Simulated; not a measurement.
## Run report: Sn4HO8, nudged elastic band (part 1 of 2)

System: Sn4HO8 (defect cell, 13 atoms in the cell).
Method: DFT PBE, scalar-relativistic, plane waves, PAW, no spin polarisation.

The structure derives from a Materials Project entry. It belongs to a series of runs on one base structure; here: climbing-image band for the jump of H by 0.67 A. Figures and captions count atoms from 1; the log counts them from 0 in places.

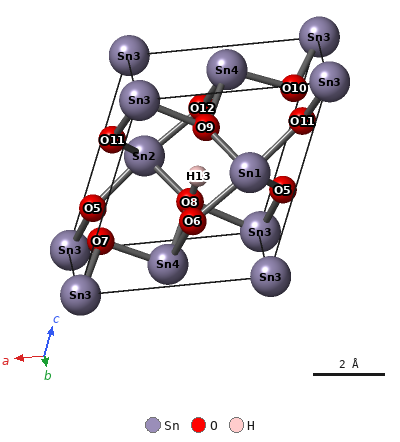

Figure 1. The starting structure (ball-and-stick view of the cell of the calculation, seen at an oblique angle; atoms are numbered from 1 in the order of the input). An atom can appear more than once, as a periodic image.

## Results in brief

```csv
quantity,value
outcome,converged
"highest image above the start",0.162 eV
"highest image above the end",0.162 eV
electrons treated,105
hardware,"4 threads of Arm Neoverse V1, 24 GiB of memory available, shared host"
wall time,2.9 min (CPU time 7.7 min)
peak memory,1.1 GiB
```

## Notes

The cell holds an odd number of electrons but the run has no spin polarisation. The order of the saddle point was not checked.

## Input file
```yaml
crystal:
  lattice:
    - [-4.8265176449, 0.0, 3.2381666583]
    - [4.8265176449, 0.0, 3.2381666583]
    - [0.0, 4.828367602, -3.2381666583]
  atoms:
    - { symbol: Sn, position: [0.2410297131, 0.7568905784, 0.5019291777] }
    - { symbol: Sn, position: [0.774036817, 0.2418753057, 0.519929514] }
    - { symbol: Sn, position: [-0.0113861508, -0.0089760009, -0.0019291777] }
    - { symbol: Sn, position: [0.5029870645, 0.5054483504, -0.0020027653] }
    - { symbol: O, position: [-0.0244377279, 0.303384716, 0.2849603686] }
    - { symbol: O, position: [0.4775291125, 0.8053832815, 0.2849048395] }
    - { symbol: O, position: [0.9404339969, 0.777042616, 0.2215356603] }
    - { symbol: O, position: [0.4603437857, 0.3059193786, 0.2702163616] }
    - { symbol: O, position: [0.5465588674, 0.7002671607, 0.7507966296] }
    - { symbol: O, position: [0.0719864375, 0.2194736379, 0.7954835129] }
    - { symbol: O, position: [1.0340576335, 0.6946167185, 0.7329053294] }
    - { symbol: O, position: [0.5342228872, 0.1948347845, 0.7328356441] }
    - { symbol: H, position: [0.4792886468, 0.4527973711, 0.4359907917] }
basis:
  ecutwfc: 420
  xc_grid: 2
kpoints:
  mp_grid: { grid: [3, 3, 3], shift: [0.0, 0.0, 0.0] }
hamiltonian:
  xc: pbe
scf:
  occupations: { method: gaussian, width: 0.02 }
output:
  forces: true
neb:
  images: 5
  f_tol: 0.05
  max_iterations: 70
  order_check: false
  final_atoms:
    - { symbol: Sn, position: [0.225963183, 0.7581246943, 0.480070486] }
    - { symbol: Sn, position: [0.7589702869, 0.2431094216, 0.4980708223] }
    - { symbol: Sn, position: [0.0113861508, 0.0089760009, 0.0019291777] }
    - { symbol: Sn, position: [0.4970129355, 0.4945516496, 0.0020027653] }
    - { symbol: O, position: [-0.0340576335, 0.3053832815, 0.2670946706] }
    - { symbol: O, position: [0.4657771128, 0.8051652155, 0.2671643559] }
    - { symbol: O, position: [0.9280135625, 0.7805263621, 0.2045164871] }
    - { symbol: O, position: [0.4534411326, 0.2997328393, 0.2492033704] }
    - { symbol: O, position: [0.5396562143, 0.6940806214, 0.7297836384] }
    - { symbol: O, position: [0.0595660031, 0.222957384, 0.7784643397] }
    - { symbol: O, position: [1.0244377279, 0.696615284, 0.7150396314] }
    - { symbol: O, position: [0.5224708875, 0.1946167185, 0.7150951605] }
    - { symbol: H, position: [0.5207113532, 0.5472026289, 0.5640092083] }
```

Command:
```bash
dft run input.yaml --threads 4 --pin off --max-ram 10240MiB --backend cpu --events-out ev --progress --plain --runs-dir out
```

## Output
```
Warning: neb: disabling space-group detection — the band's intermediate images generally break the endpoint symmetry, so no spatial operation reduces the k-mesh or symmetrises the density, except that a semilocal band can use its path's symmetry ahead of convergence; time reversal is kept, so that k and −k are solved as one point where they differ and the mesh holds both, and exact exchange and, on two spinor components, a DFT+U term hold to it where the run has them: on two components no moment then forms, and a state that bears one, which a typed moment (crystal.atoms[].spin; refused beside efield: under a hybrid functional) reaches, can lie lower, under hf by electronvolts; crystal.symmetry.detect: false (a key that needs symmetry detection or time reversal refuses this as the deck is read) with time_reversal: false beside it drops time reversal too
Engine: dft, aarch64-unknown-linux-gnu
Pseudopotentials: kind: paw
Pseudopotential: Sn, paw, valence charge 14, recommended cutoff 420 eV (normal), Sn.paw
Pseudopotential: O, paw, valence charge 6, recommended cutoff 420 eV (normal), O.paw
Pseudopotential: H, paw, valence charge 1, recommended cutoff 420 eV (normal), H.paw
Functional definition: PBE
  parameter kappa = 0.804
  parameter beta = 0.06672455060314922
  exchange = pbe_x(kappa = kappa, mu = beta*pi^2/3)
  correlation = pbe_c(beta = beta)
parallel-image band execution: 4 concurrent image workers
NEB image 0
Crystal: 13 atoms, lattice volume = 150.926 Å³
Basis set: ecut = 420 eV, 2975 PW (Γ), exchange–correlation on 80×80×80 points (8 copies of the dense FFT grid, shifted against one another)
Bands: 66, of which v1, the nominal top of the filled ones, is band 53 counted from 1 (52 counted from 0)
Symmetry: 1 space group operations
k-points: 14 of 27 (time reversal used)
Non-local potential: Sn, projectors of the file, l = 0: 2, l = 1: 2, l = 2: 2, l = 3: 2
Non-local potential: O, projectors of the file, l = 0: 2, l = 1: 2, l = 2: 1
Non-local potential: H, projectors of the file, l = 0: 2, l = 1: 1
PAW form: soft (Blöchl's): semilocal exchange-correlation on the pseudo side does not see the compensation charge
PAW one-centre angular grid: Sn, 590 points (default); XC on 64 Gauss nodes
PAW one-centre angular grid: O, 110 points (default); XC on 64 Gauss nodes
PAW one-centre angular grid: H, 110 points (default); XC on 64 Gauss nodes
Initial density: superposition of atomic densities (neutral atoms: chi_scale 0, normalization atom), corrected by the library's trained network
Initial wavefunctions: pseudopotential atomic-orbital guess
Functional: x = pbe(κ = 0.804, μ = 0.2195149727645171), c = pbe(β = 0.06672455060314922)
SCF iter   1: F=—  HF=-28651.088743 eV  |F-HF|=—  |Δ(HF+E_count)|=         —  Δρ=3.97e-3  dr2=1.61e-2  ethr=1.77e-3  ⟨swp⟩=6.5  Hψ=3804  notcnv=0  defer=15
preconditioner: auto → LDOS  [insulator: Δε(μ)=0.598 eV  Ē_g=19.579 eV  σ=0.020 eV  W_gap=0.75  n_scr=42 (ndim 8)  ℏωp=31.0 eV  f_vac=0.030  D(μ)=3.33/eV (n_scr^D=18)  ε∞_Penn≈3.5  β→1.0]
SCF iter   2: F=—  HF=-28651.088112 eV  |F-HF|=—  |Δ(HF+E_count)|=   6.31e-4  Δρ=2.09e-3  dr2=4.22e-3  ethr=1.54e-5  ⟨swp⟩=2.9  Hψ=1950  notcnv=0  defer=101
SCF iter   3: F=—  HF=-28651.087175 eV  |F-HF|=—  |Δ(HF+E_count)|=   9.37e-4  Δρ=9.02e-4  dr2=9.51e-4  ethr=4.02e-6  ⟨swp⟩=2.2  Hψ=1583  notcnv=0  defer=101
SCF iter   4: F=—  HF=-28651.086932 eV  |F-HF|=—  |Δ(HF+E_count)|=   2.42e-4  Δρ=3.04e-4  dr2=1.28e-4  ethr=9.06e-7  ⟨swp⟩=2.0  Hψ=1160  notcnv=0  defer=101
SCF iter   5: F=—  HF=-28651.086896 eV  |F-HF|=—  |Δ(HF+E_count)|=   3.61e-5  Δρ=1.13e-4  dr2=1.58e-5  ethr=1.22e-7  ⟨swp⟩=2.1  Hψ=1426  notcnv=0  defer=101
SCF iter   6: F=—  HF=-28651.086897 eV  |F-HF|=—  |Δ(HF+E_count)|=   6.27e-7  Δρ=3.11e-5  dr2=1.13e-6  ethr=1.50e-8  ⟨swp⟩=2.0  Hψ=1556  notcnv=0  defer=101
SCF iter   7: F=—  HF=-28651.086897 eV  |F-HF|=—  |Δ(HF+E_count)|=   1.77e-7  Δρ=1.34e-5  dr2=2.12e-7  ethr=1.08e-9  ⟨swp⟩=2.1  Hψ=1559  notcnv=0  defer=101
SCF iter   8: F=-28651.086897 eV  HF=-28651.086897 eV  |F-HF|=2.14e-8  |Δ(HF+E_count)|=   2.29e-8  Δρ=5.07e-6  dr2=2.96e-8  ethr=9.52e-11  ⟨swp⟩=5.0  Hψ=3056  notcnv=0
SCF 1 converged in 8 iterations: F = -28651.086897 eV  dr2 = 2.96e-8
  greatest PAW one-centre occupation: 0.996 electrons in one spin orbital (limit 2), on the Sn atom at site 3 (counted from 0), in its partial waves of l = 2
NSCF: frozen V_eff on 14 k-points
NEB image 6
SCF iter   1: F=—  HF=-28651.088664 eV  |F-HF|=—  |Δ(HF+E_count)|=         —  Δρ=3.98e-3  dr2=1.62e-2  ethr=1.77e-3  ⟨swp⟩=6.5  Hψ=3788  notcnv=0  defer=16
SCF iter   2: F=—  HF=-28651.088120 eV  |F-HF|=—  |Δ(HF+E_count)|=   5.44e-4  Δρ=2.09e-3  dr2=4.22e-3  ethr=1.54e-5  ⟨swp⟩=2.9  Hψ=1874  notcnv=0  defer=101
SCF iter   3: F=—  HF=-28651.087181 eV  |F-HF|=—  |Δ(HF+E_count)|=   9.39e-4  Δρ=9.02e-4  dr2=9.51e-4  ethr=4.02e-6  ⟨swp⟩=2.4  Hψ=1600  notcnv=0  defer=101
SCF iter   4: F=—  HF=-28651.086942 eV  |F-HF|=—  |Δ(HF+E_count)|=   2.39e-4  Δρ=3.01e-4  dr2=1.26e-4  ethr=9.06e-7  ⟨swp⟩=2.0  Hψ=1160  notcnv=0  defer=101
SCF iter   5: F=—  HF=-28651.086908 eV  |F-HF|=—  |Δ(HF+E_count)|=   3.42e-5  Δρ=1.12e-4  dr2=1.56e-5  ethr=1.20e-7  ⟨swp⟩=2.1  Hψ=1430  notcnv=0  defer=101
SCF iter   6: F=—  HF=-28651.086897 eV  |F-HF|=—  |Δ(HF+E_count)|=   1.08e-5  Δρ=3.17e-5  dr2=1.18e-6  ethr=1.49e-8  ⟨swp⟩=2.0  Hψ=1555  notcnv=0  defer=101
SCF iter   7: F=—  HF=-28651.086897 eV  |F-HF|=—  |Δ(HF+E_count)|=   1.96e-7  Δρ=1.37e-5  dr2=2.21e-7  ethr=1.13e-9  ⟨swp⟩=2.0  Hψ=1559  notcnv=0  defer=101
SCF iter   8: F=-28651.086897 eV  HF=-28651.086897 eV  |F-HF|=2.16e-8  |Δ(HF+E_count)|=   2.53e-8  Δρ=5.15e-6  dr2=3.02e-8  ethr=9.52e-11  ⟨swp⟩=5.1  Hψ=3065  notcnv=0
SCF 2 converged in 8 iterations: F = -28651.086897 eV  dr2 = 3.02e-8
[... from here on the iterations of each SCF are left out, up to the last one ...]
NSCF: frozen V_eff on 14 k-points
NEB end point (image 0): max|allowed force component| = 1.460e-2 eV/Å (the criterion of neb.relax_end_points is 1.000e-2)
NEB end point (image 6): max|allowed force component| = 1.459e-2 eV/Å (the criterion of neb.relax_end_points is 1.000e-2)
NEB image 1
preconditioner: auto → LDOS  [insulator: Δε(μ)=0.612 eV  Ē_g=19.504 eV  σ=0.020 eV  W_gap=0.75  n_scr=42 (ndim 8)  ℏωp=31.0 eV  f_vac=0.029  D(μ)=3.33/eV (n_scr^D=18)  ε∞_Penn≈3.5  β→1.0]
SCF 3 converged in 8 iterations: F = -28650.947979 eV  dr2 = 3.03e-8
NEB image 2
preconditioner: auto → LDOS  [insulator: Δε(μ)=0.622 eV  Ē_g=19.448 eV  σ=0.020 eV  W_gap=0.75  n_scr=42 (ndim 8)  ℏωp=31.0 eV  f_vac=0.029  D(μ)=3.33/eV (n_scr^D=18)  ε∞_Penn≈3.5  β→1.0]
SCF 4 converged in 8 iterations: F = -28650.741519 eV  dr2 = 2.74e-8
NEB image 3
preconditioner: auto → LDOS  [insulator: Δε(μ)=0.625 eV  Ē_g=19.429 eV  σ=0.020 eV  W_gap=0.75  n_scr=42 (ndim 8)  ℏωp=31.0 eV  f_vac=0.029  D(μ)=3.33/eV (n_scr^D=18)  ε∞_Penn≈3.5  β→1.0]
SCF 5 converged in 8 iterations: F = -28650.654802 eV  dr2 = 1.68e-8
NEB image 4
SCF 6 converged in 8 iterations: F = -28650.741519 eV  dr2 = 2.75e-8
NEB image 5
SCF 7 converged in 8 iterations: F = -28650.947979 eV  dr2 = 3.05e-8
NEB iter   1: max|band force component| = 1.789e0 eV/Å  barrier→ = 0.4321 eV  barrier← = 0.4321 eV  Δτ_max = 0.0836 Å  (56 SCF iters)
NEB image 1
Initial density: handed on by an earlier stage of this run
Initial wavefunctions: those handed on with the density
preconditioner: auto → LDOS  [insulator: Δε(μ)=0.578 eV  Ē_g=19.521 eV  σ=0.020 eV  W_gap=0.75  n_scr=42 (ndim 8)  ℏωp=31.0 eV  f_vac=0.030  D(μ)=3.33/eV (n_scr^D=18)  ε∞_Penn≈3.5  β→1.0]
SCF 8 converged in 7 iterations: F = -28651.035025 eV  dr2 = 7.49e-8
NEB image 2
preconditioner: auto → LDOS  [insulator: Δε(μ)=0.568 eV  Ē_g=19.483 eV  σ=0.020 eV  W_gap=0.75  n_scr=42 (ndim 8)  ℏωp=31.0 eV  f_vac=0.030  D(μ)=3.33/eV (n_scr^D=18)  ε∞_Penn≈3.5  β→1.0]
SCF 9 converged in 8 iterations: F = -28650.925816 eV  dr2 = 1.44e-8
NEB image 3
preconditioner: auto → LDOS  [insulator: Δε(μ)=0.565 eV  Ē_g=19.469 eV  σ=0.020 eV  W_gap=0.75  n_scr=42 (ndim 8)  ℏωp=31.0 eV  f_vac=0.030  D(μ)=3.33/eV (n_scr^D=18)  ε∞_Penn≈3.5  β→1.0]
SCF 10 converged in 8 iterations: F = -28650.870561 eV  dr2 = 1.43e-8
NEB image 4
SCF 11 converged in 8 iterations: F = -28650.925816 eV  dr2 = 1.44e-8
NEB image 5
SCF 12 converged in 7 iterations: F = -28651.035025 eV  dr2 = 7.49e-8
NEB iter   2: max|band force component| = 1.082e0 eV/Å  barrier→ = 0.2163 eV  barrier← = 0.2163 eV  Δτ_max = 0.0849 Å  (38 SCF iters)
[... from here on the SCF iterations and repeated set-up lines of each step are left out, up to the last step ...]
NEB image 1
SCF 13 converged in 8 iterations: F = -28651.054194 eV  dr2 = 2.18e-8
NEB image 2
SCF 14 converged in 8 iterations: F = -28650.965541 eV  dr2 = 4.26e-8
NEB image 3
SCF 15 converged in 8 iterations: F = -28650.903690 eV  dr2 = 1.71e-8
NEB image 4
SCF 16 converged in 8 iterations: F = -28650.965541 eV  dr2 = 4.28e-8
NEB image 5
SCF 17 converged in 8 iterations: F = -28651.054194 eV  dr2 = 2.19e-8
NEB iter   3: max|band force component| = 7.176e-1 eV/Å  barrier→ = 0.1832 eV  barrier← = 0.1832 eV  Δτ_max = 0.0392 Å  (40 SCF iters)
NEB image 1
SCF 18 converged in 7 iterations: F = -28651.066034 eV  dr2 = 2.49e-8
NEB image 2
SCF 19 converged in 7 iterations: F = -28650.991468 eV  dr2 = 7.83e-8
NEB image 3
SCF 20 converged in 7 iterations: F = -28650.924651 eV  dr2 = 5.35e-8
NEB image 4
SCF 21 converged in 7 iterations: F = -28650.991468 eV  dr2 = 7.82e-8
NEB image 5
SCF 22 converged in 7 iterations: F = -28651.066034 eV  dr2 = 2.50e-8
NEB iter   4: max|band force component| = 2.179e-1 eV/Å  barrier→ = 0.1622 eV  barrier← = 0.1622 eV  CI = image 3  Δτ_max = 0.0084 Å  (35 SCF iters)
NEB image 1
preconditioner: auto → LDOS  [insulator: Δε(μ)=0.579 eV  Ē_g=19.534 eV  σ=0.020 eV  W_gap=0.75  n_scr=42 (ndim 8)  ℏωp=31.0 eV  f_vac=0.030  D(μ)=3.33/eV (n_scr^D=18)  ε∞_Penn≈3.5  β→1.0]
SCF 23 converged in 6 iterations: F = -28651.066218 eV  dr2 = 9.21e-9
NEB image 2
preconditioner: auto → LDOS  [insulator: Δε(μ)=0.561 eV  Ē_g=19.490 eV  σ=0.020 eV  W_gap=0.75  n_scr=42 (ndim 8)  ℏωp=31.0 eV  f_vac=0.031  D(μ)=3.33/eV (n_scr^D=18)  ε∞_Penn≈3.5  β→1.0]
SCF 24 converged in 6 iterations: F = -28650.993596 eV  dr2 = 2.41e-8
NEB image 3
preconditioner: auto → LDOS  [insulator: Δε(μ)=0.557 eV  Ē_g=19.467 eV  σ=0.020 eV  W_gap=0.75  n_scr=42 (ndim 8)  ℏωp=31.0 eV  f_vac=0.030  D(μ)=3.33/eV (n_scr^D=18)  ε∞_Penn≈3.5  β→1.0]
SCF 25 converged in 6 iterations: F = -28650.925295 eV  dr2 = 7.23e-9
NEB image 4
SCF 26 converged in 6 iterations: F = -28650.993596 eV  dr2 = 2.41e-8
NEB image 5
iter 1 solved again at ethr=1.39e-7 eV; its pass at ethr=3.10e-3 eV (dr2=1.45e-4 eV) is discarded
SCF iter   1: F=—  HF=-28651.066240 eV  |F-HF|=—  |Δ(HF+E_count)|=         —  Δρ=4.94e-4  dr2=1.56e-4  ethr=1.39e-7  ⟨swp⟩=4.1  Hψ=3127  notcnv=0
SCF iter   2: F=—  HF=-28651.066225 eV  |F-HF|=—  |Δ(HF+E_count)|=   1.51e-5  Δρ=1.82e-4  dr2=3.01e-5  ethr=1.39e-7  ⟨swp⟩=2.0  Hψ=1651  notcnv=0
SCF iter   3: F=—  HF=-28651.066220 eV  |F-HF|=—  |Δ(HF+E_count)|=   4.73e-6  Δρ=6.12e-5  dr2=5.61e-6  ethr=2.86e-8  ⟨swp⟩=2.0  Hψ=1660  notcnv=0
SCF iter   4: F=—  HF=-28651.066219 eV  |F-HF|=—  |Δ(HF+E_count)|=   1.46e-6  Δρ=2.44e-5  dr2=8.47e-7  ethr=5.34e-9  ⟨swp⟩=2.0  Hψ=1642  notcnv=0
SCF iter   5: F=—  HF=-28651.066219 eV  |F-HF|=—  |Δ(HF+E_count)|=   1.47e-7  Δρ=1.06e-5  dr2=1.30e-7  ethr=8.07e-10  ⟨swp⟩=2.1  Hψ=1357  notcnv=0
SCF iter   6: F=-28651.066218 eV  HF=-28651.066219 eV  |F-HF|=6.95e-9  |Δ(HF+E_count)|=   2.18e-8  Δρ=2.64e-6  dr2=9.15e-9  ethr=9.52e-11  ⟨swp⟩=4.9  Hψ=2950  notcnv=0
SCF 27 converged in 6 iterations: F = -28651.066218 eV  dr2 = 9.15e-9
NEB image 1
NSCF: frozen V_eff on 14 k-points
NEB image 2
NSCF: frozen V_eff on 14 k-points
NEB image 4
NSCF: frozen V_eff on 14 k-points
NEB image 5
NSCF: frozen V_eff on 14 k-points
NEB image 3
NSCF: frozen V_eff on 14 k-points
the search or the solves at the SCF's close seem to have found levels that the self-consistency loop had missed (the run counts 1). By its estimate they hold under 1e-12 electrons; where the run keeps them, the occupations were computed again with them
NEB iter   5: max|band force component| = 4.834e-2 eV/Å  barrier→ = 0.1616 eV  barrier← = 0.1616 eV  CI = image 3  Δτ_max = 0.0000 Å  (30 SCF iters)
```

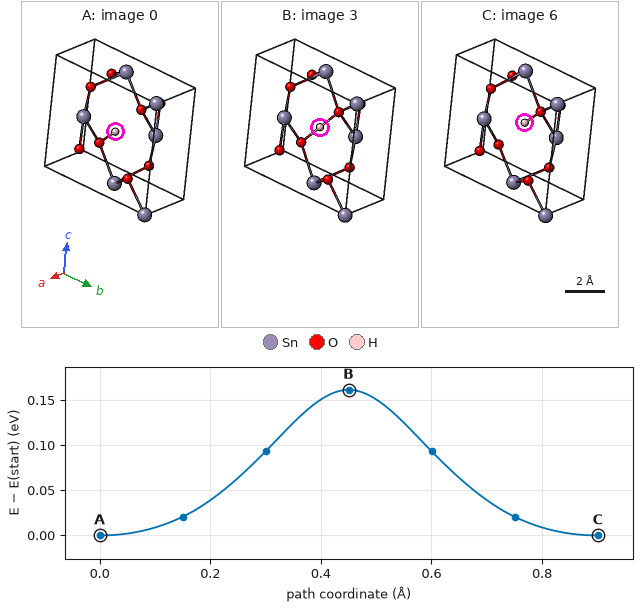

Figure 2. Images of the last band (counted from 0; ball-and-stick, simulation cell, seen slightly off an axis), with the moving atom and its periodic copies ringed, above the energy along the path; the line is a cubic interpolation that uses the forces. The highest image is number 3, 0.162 eV above the start and 0.162 eV above the end (the climbing image); start and end have the same energy. The path is 0.90 Å long, and H13 moves most (0.67 Å). The band converged in 5 iterations.

```
SCF converged after 6 iterations
Free energy (F): -28650.925295 eV
Harris-Foulkes:  -28650.925295 eV  (|F-HF|=5.34e-9)
Internal energy: -28650.924630 eV  (E = F + TS)
E sigma→0 (E₀):  -28650.924962 eV
Entropy (-TS):   -0.000666 eV (-0.051 meV/atom)
Fermi energy:    12.178331 eV
--- Per-component energies (eV) ---
  E_band       = -277.189226
  E_kinetic    = 2174.902203
  E_local      = -5771.293388  (includes V_loc(G=0)·N_el)
  E_nonlocal   = 266.681939
  E_hartree    = 2979.299453
  E_xc         = -2121.739930
  E_vxc        = -1142.311322  (∫ρ·V_xc dr)
  E_paw        = -17847.176137  (= ΣΔE_a)
  E_vpaw       = -1763.786379  (= ΣTr[D̂ρ^β])
  E_aug_tail   = 0.018560  (compensation charges beyond the density's cutoff)
  E_ewald      = -8331.617328
  E_smearing   = -0.000666  (= −TS)
  E_closure    = 0.000000  (closes the sum)
  Σ components = -28650.925295   (vs F -28650.925295, Δ=0.00e0)
```
